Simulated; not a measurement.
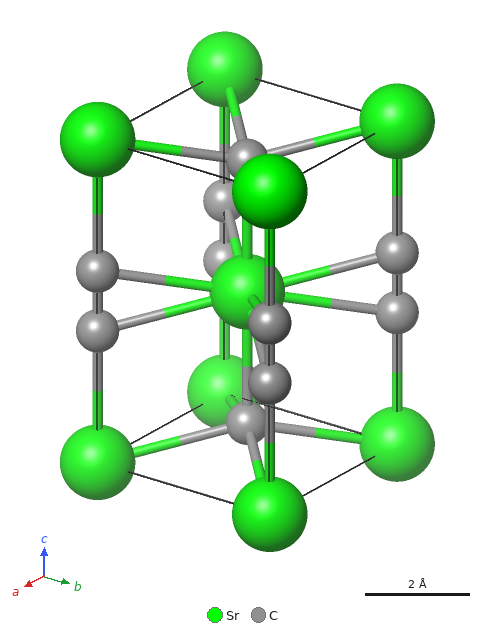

The image is a ball-and-stick drawing of a crystal, viewed from a general direction. The edges of the conventional unit cell are marked.

SrC2, space group I4/mmm (No. 139), a = 4.12 Å, b = 4.12 Å, c = 6.81 Å, α = 90.00°, β = 90.00°, γ = 90.00°.

The numbers come from DFT PBE, spin-orbit coupling, plane waves, PAW, using a 420 eV plane-wave basis, k-points about 0.22 Å⁻¹ apart, Gaussian smearing of 0.02 eV, no moments seeded, so the run stays non-magnetic, spinor wavefunctions.

### Classify it as metallic or gapped, with the value.

A semiconductor at this level, with a gap of 1.70 eV on the k-mesh (the true edges may lie between mesh points, so the gap can be somewhat smaller).

Its origin is a structure as deposited in the Crystallography Open Database. Earlier steps of the study may have refined or changed the cell and positions. The program was used for an electronic-structure calculation on it.

Time and hardware: the run behind this (3 atoms in its input, 3 SCF iterations) needed 66 s (wall time) on one thread of Intel Xeon at 2.5 GHz (Skylake/Cascade Lake), with a peak memory of 0.52 GiB. The host was shared, so the time is rough. The program was a development build.
